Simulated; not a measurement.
**Mending a single-point calculation on ZrO₂**

System: ZrO₂ (P2₁, 6 atoms in the cell).
Method of run 1: DFT, PBE, plane waves, PAW, PAW set soft_1, no spin polarisation.

The structure derives from an entry of the Crystallography Open Database. Some settings of this run were made unusual or wrong on purpose. Text and figures count atoms from 1; the logs count them from 0 in places.

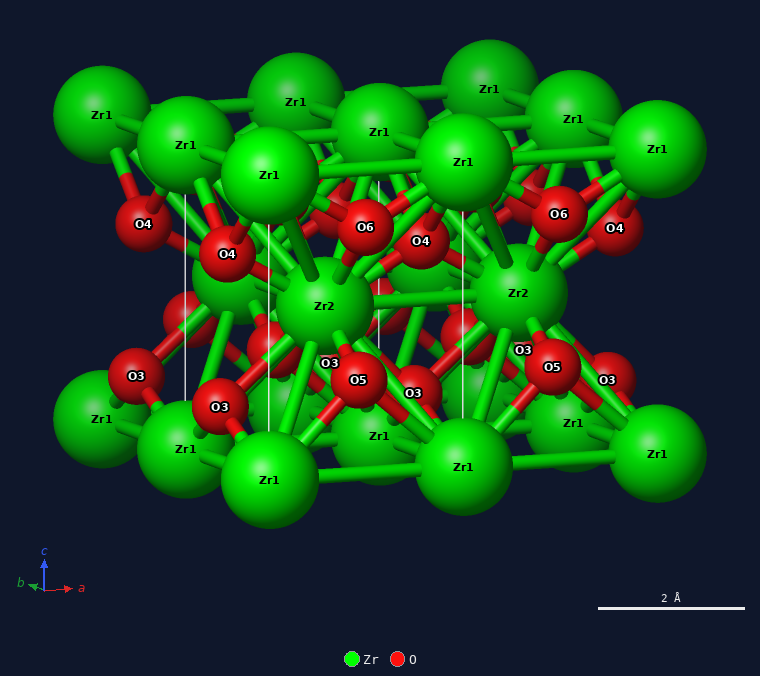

Figure 1. The structure as given in the input (ball-and-stick view of the cell of the calculation, repeated 2 × 2 × 1, seen slightly off an axis; atoms are numbered from 1 in the order of the input).

Input, run 1:
```yaml
crystal:
  lattice:
    - [2.89665011, 0.0, 0.0]
    - [0.0, 2.89665011, 0.0]
    - [0.0, 0.0, 4.22742494]
  atoms:
    - { symbol: Zr, position: [0.0058076479, -0.0003186187, 0.0] }
    - { symbol: Zr, position: [0.5058076479, 0.5003186187, 0.5] }
    - { symbol: O, position: [-0.0344121645, 0.4997387988, 0.1925174606] }
    - { symbol: O, position: [0.0012981533, 0.4948077954, 0.6925174606] }
    - { symbol: O, position: [0.4655878355, 0.0002612012, 0.3074825394] }
    - { symbol: O, position: [0.5012981533, 0.0051922046, 0.8074825394] }
basis:
  ecutwfc: 520.0
kpoints:
  mp_grid: { grid: [6, 6, 4] }
hamiltonian:
  xc: pbe
  pseudopotentials: { kind: paw, paw: { folder: soft_1 } }
scf:
  occupations: { method: gaussian, width: 0.05 }
  max_iter: 80
output:
  forces: true
  eigenvalues: true
  stress: true
```

Command:
```bash
dft run input.yaml --threads 2 --pin off --max-ram 4096MiB --backend cpu --events-out ev --progress --plain --runs-dir out
```

Hardware: 2 threads of Arm Neoverse N1, 98 GiB of memory available, shared host.

Output, shortened to warnings, some set-up lines, iterations and results (run 1):
```
Basis set: ecut = 520 eV, 959 PW (Γ), exchange–correlation on 48×48×64 points (8 copies of the dense FFT grid, shifted against one another)
Symmetry: 2 space group operations
k-points: 56 of 144 (time reversal used)
Initial density: superposition of atomic densities (chi_scale 0.1, normalization cell, long waves kept (reshape's long-wave potential 0.00 eV rms))
[...]
SCF iter   1: F=—  HF=-10616.057035 eV  |F-HF|=—  |Δ(HF+E_count)|=         —  Δρ=2.20e-1  dr2=1.09e1  ethr=3.10e-3  ⟨swp⟩=6.2  Hψ=7771  notcnv=0
SCF iter   2: F=—  HF=-10612.790873 eV  |F-HF|=—  |Δ(HF+E_count)|=    3.27e0  Δρ=6.17e-2  dr2=7.82e-1  ethr=3.10e-3  ⟨swp⟩=3.8  Hψ=5007  notcnv=0  defer=107
SCF iter   3: F=—  HF=-10612.661706 eV  |F-HF|=—  |Δ(HF+E_count)|=   1.29e-1  Δρ=2.34e-2  dr2=1.11e-1  ethr=1.63e-3  ⟨swp⟩=3.0  Hψ=3090  notcnv=0  defer=106
SCF iter   4: F=—  HF=-10612.684630 eV  |F-HF|=—  |Δ(HF+E_count)|=   2.29e-2  Δρ=6.29e-3  dr2=3.45e-3  ethr=2.31e-4  ⟨swp⟩=2.6  Hψ=3029  notcnv=0  defer=100
SCF iter   5: F=—  HF=-10612.689127 eV  |F-HF|=—  |Δ(HF+E_count)|=   4.50e-3  Δρ=4.18e-4  dr2=3.19e-5  ethr=7.19e-6  ⟨swp⟩=2.8  Hψ=3286  notcnv=0  defer=44
SCF iter   6: F=—  HF=-10612.689056 eV  |F-HF|=—  |Δ(HF+E_count)|=   7.09e-5  Δρ=3.59e-4  dr2=5.27e-5  ethr=6.65e-8  ⟨swp⟩=2.6  Hψ=3325  notcnv=0  defer=44
SCF iter   7: F=—  HF=-10612.689043 eV  |F-HF|=—  |Δ(HF+E_count)|=   1.31e-5  Δρ=4.75e-5  dr2=7.96e-7  ethr=6.65e-8  ⟨swp⟩=2.0  Hψ=2525  notcnv=0  defer=44
SCF iter   8: F=-10612.689043 eV  HF=-10612.689043 eV  |F-HF|=1.68e-8  |Δ(HF+E_count)|=   8.94e-8  Δρ=8.95e-6  dr2=2.66e-8  ethr=2.08e-10  ⟨swp⟩=10.6  Hψ=8717  notcnv=0
SCF 1 converged in 8 iterations: F = -10612.689043 eV  dr2 = 2.66e-8
SCF converged after 8 iterations
Free energy (F): -10612.689043 eV
Harris-Foulkes:  -10612.689043 eV  (|F-HF|=1.68e-8)
Internal energy: -10612.689043 eV  (E = F + TS)
E sigma→0 (E₀):  -10612.689043 eV
Fermi energy:    28.244088 eV
--- Per-component energies (eV) ---
  E_band       = 480.478129
  E_kinetic    = 1488.308653
  E_local      = -1281.537099  (includes V_loc(G=0)·N_el)
  E_nonlocal   = 387.582595
  E_hartree    = 535.000149
  E_xc         = -637.050476
  E_vxc        = -786.871361  (∫ρ·V_xc dr)
  E_paw        = -6606.130093  (= ΣΔE_a)
  E_vpaw       = -397.005069  (= ΣTr[D̂ρ^β])
  E_aug_tail   = 0.000918  (compensation charges beyond the density's cutoff)
  E_ewald      = -4498.863691
  E_smearing   = -0.000000  (= −TS)
  E_closure    = -0.000000  (closes the sum)
  Σ components = -10612.689043   (vs F -10612.689043, Δ=0.00e0)
--- Forces (eV/Å), atoms counted from 1 ---
  atom   1  Zr    -1.24458977    -0.41587293    -0.29161672
  atom   2  Zr    -1.24458977     0.41587293     0.29161672
  atom   3  O      0.80085290    -0.04094645     6.85253363
  atom   4  O      0.44372590     0.56808341     7.78894439
  atom   5  O      0.80085290     0.04094645    -6.85253363
  atom   6  O      0.44372590    -0.56808341    -7.78894439
  max |Σ_I F_I| component: 2.19e-5 eV/Å
--- Stress (GPa, compression-positive) ---
      611.267740       0.000000      -0.000000
        0.000000     599.587670      -7.134400
       -0.000000      -7.134399     534.274417
  P = ⅓ Tr σ = 581.7099 GPa (5817.099 kbar)
```

What should be changed in this input?

Answer. This input holds a deliberate fault: a lattice far too small (`crystal.lattice`). The atoms are squeezed together and the pressure is enormous. The program still converged; that alone doesn't make its numbers results for the intended system.

A run of the same system that converges differs from this input as follows (lines with − go, lines with + come):
```diff
-    - [2.89665011, 0.0, 0.0]
-    - [0.0, 2.89665011, 0.0]
-    - [0.0, 0.0, 4.22742494]
+    - [3.6208126316, 0.0, 0.0]
+    - [0.0, 3.6208126316, 0.0]
+    - [0.0, 0.0, 5.28428118]
-  max_iter: 80
```

Output, shortened to warnings, some set-up lines, iterations and results (run 2):
```
Basis set: ecut = 520 eV, 1859 PW (Γ), exchange–correlation on 54×54×80 points (8 copies of the dense FFT grid, shifted against one another)
Symmetry: 2 space group operations
k-points: 56 of 144 (time reversal used)
Initial density: superposition of atomic densities (chi_scale 0.1, normalization cell, long waves kept (reshape's long-wave potential 0.00 eV rms))
[...]
SCF iter   1: F=—  HF=-10648.076542 eV  |F-HF|=—  |Δ(HF+E_count)|=         —  Δρ=5.73e-2  dr2=2.08e0  ethr=3.10e-3  ⟨swp⟩=5.5  Hψ=6886  notcnv=0
SCF iter   2: F=—  HF=-10647.913032 eV  |F-HF|=—  |Δ(HF+E_count)|=   1.64e-1  Δρ=3.34e-2  dr2=5.32e-1  ethr=3.10e-3  ⟨swp⟩=2.5  Hψ=2990  notcnv=0  defer=108
SCF iter   3: F=—  HF=-10647.927422 eV  |F-HF|=—  |Δ(HF+E_count)|=   1.44e-2  Δρ=1.49e-2  dr2=1.83e-1  ethr=1.11e-3  ⟨swp⟩=2.0  Hψ=2473  notcnv=0  defer=111
SCF iter   4: F=—  HF=-10647.914638 eV  |F-HF|=—  |Δ(HF+E_count)|=   1.28e-2  Δρ=3.23e-3  dr2=6.33e-3  ethr=3.80e-4  ⟨swp⟩=2.0  Hψ=2690  notcnv=0  defer=111
SCF iter   5: F=—  HF=-10647.920567 eV  |F-HF|=—  |Δ(HF+E_count)|=   5.93e-3  Δρ=6.26e-4  dr2=2.77e-4  ethr=1.32e-5  ⟨swp⟩=2.1  Hψ=2398  notcnv=0  defer=55
SCF iter   6: F=—  HF=-10647.920942 eV  |F-HF|=—  |Δ(HF+E_count)|=   3.75e-4  Δρ=1.43e-4  dr2=1.15e-5  ethr=5.77e-7  ⟨swp⟩=2.4  Hψ=2628  notcnv=0  defer=55
SCF iter   7: F=—  HF=-10647.920983 eV  |F-HF|=—  |Δ(HF+E_count)|=   4.17e-5  Δρ=4.88e-5  dr2=1.30e-6  ethr=2.39e-8  ⟨swp⟩=2.0  Hψ=2746  notcnv=0  defer=55
SCF iter   8: F=—  HF=-10647.920984 eV  |F-HF|=—  |Δ(HF+E_count)|=   2.17e-7  Δρ=2.93e-5  dr2=4.73e-7  ethr=2.71e-9  ⟨swp⟩=2.0  Hψ=2472  notcnv=0  defer=55
SCF iter   9: F=-10647.920984 eV  HF=-10647.920984 eV  |F-HF|=4.28e-8  |Δ(HF+E_count)|=   3.67e-8  Δρ=1.20e-5  dr2=7.98e-8  ethr=2.08e-10  ⟨swp⟩=8.4  Hψ=7180  notcnv=0
SCF 1 converged in 9 iterations: F = -10647.920984 eV  dr2 = 7.98e-8
SCF converged after 9 iterations
Free energy (F): -10647.920984 eV
Harris-Foulkes:  -10647.920984 eV  (|F-HF|=4.28e-8)
Internal energy: -10647.920984 eV  (E = F + TS)
E sigma→0 (E₀):  -10647.920984 eV
Fermi energy:    12.723516 eV
--- Per-component energies (eV) ---
  E_band       = -165.215816
  E_kinetic    = 1308.711533
  E_local      = -2337.142495  (includes V_loc(G=0)·N_el)
  E_nonlocal   = 353.216560
  E_hartree    = 802.981891
  E_xc         = -599.419636
  E_vxc        = -735.759079  (∫ρ·V_xc dr)
  E_paw        = -6577.178677  (= ΣΔE_a)
  E_vpaw       = -360.207172  (= ΣTr[D̂ρ^β])
  E_aug_tail   = 0.000795  (compensation charges beyond the density's cutoff)
  E_ewald      = -3599.090955
  E_smearing   = -0.000000  (= −TS)
  E_closure    = -0.000000  (closes the sum)
  Σ components = -10647.920984   (vs F -10647.920984, Δ=0.00e0)
--- Forces (eV/Å), atoms counted from 1 ---
  atom   1  Zr    -0.05504268     0.06385608    -0.02212159
  atom   2  Zr    -0.05504268    -0.06385608     0.02212159
  atom   3  O      0.05468643     0.00926686    -0.09622831
  atom   4  O      0.00034221     0.18657778     0.03218951
  atom   5  O      0.05468643    -0.00926686     0.09622831
  atom   6  O      0.00034221    -0.18657778    -0.03218951
  max |Σ_I F_I| component: 2.81e-5 eV/Å
--- Stress (GPa, compression-positive) ---
        0.869623       0.000000      -0.000000
        0.000000      -0.356122      -0.177639
       -0.000000      -0.177639      -0.132324
  P = ⅓ Tr σ = 0.1271 GPa (1.271 kbar)
```

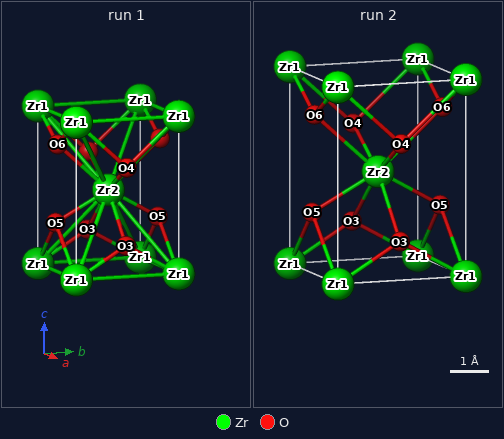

Figure 2. The two input geometries at one scale (ball-and-stick view of the cell of the calculation, seen slightly off an axis). The atoms keep their places relative to the cell (all moves are under 0.005 Å). Cell: a = b 2.897 → 3.621 Å (+25.0 %), c 4.227 → 5.284 Å (+25.0 %). Volume +95.3 %. Among the contacts that change: Zr1–Zr2 2.944 → 3.680 Å, Zr1–Zr1 2.897 → 3.621 Å, Zr1–O5 2.034 → 2.543 Å, Zr1–O4 1.957 → 2.446 Å.

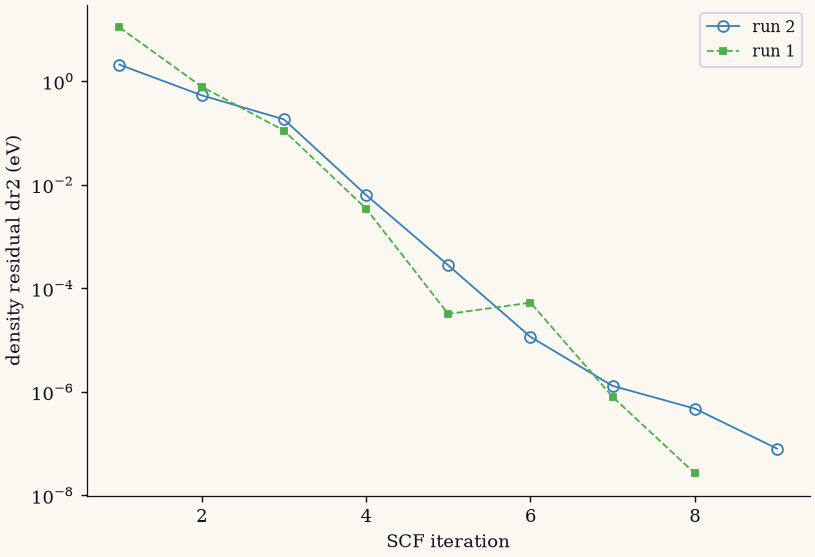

Figure 3. Convergence of the two runs: density residual dr2 against the SCF iteration. Run 2 takes 9 iterations in all, and run 1 takes 8.

The two runs side by side:

```tsv
quantity	run 1	run 2
outcome	converged	converged
free energy per atom (eV)	−1768.7815	−1774.6535
gap on the mesh (eV)	4.22	4.12
pressure (GPa)	581.71	0.13
volume per atom (Å³)	5.91	11.55
largest force (eV/Å)	7.822	0.189
SCF iterations	8	9
irreducible k-points	56	56
plane waves at Γ	959	1859
wall time (shared host)	7.5 s	15 s
```

With the same functional and potentials, run 2 lies 5872.0 meV per atom lower. The gap on the mesh goes from 4.22 to 4.12 eV. The pressure goes from 581.71 to 0.13 GPa. The largest force goes from 7.822 to 0.189 eV/Å. The volume per atom goes from 5.91 to 11.55 Å³. The SCF takes 9 iterations against 8. The plane waves at Γ go from 959 to 1859. On the same kind of shared host run 2 took about 2 times as long.
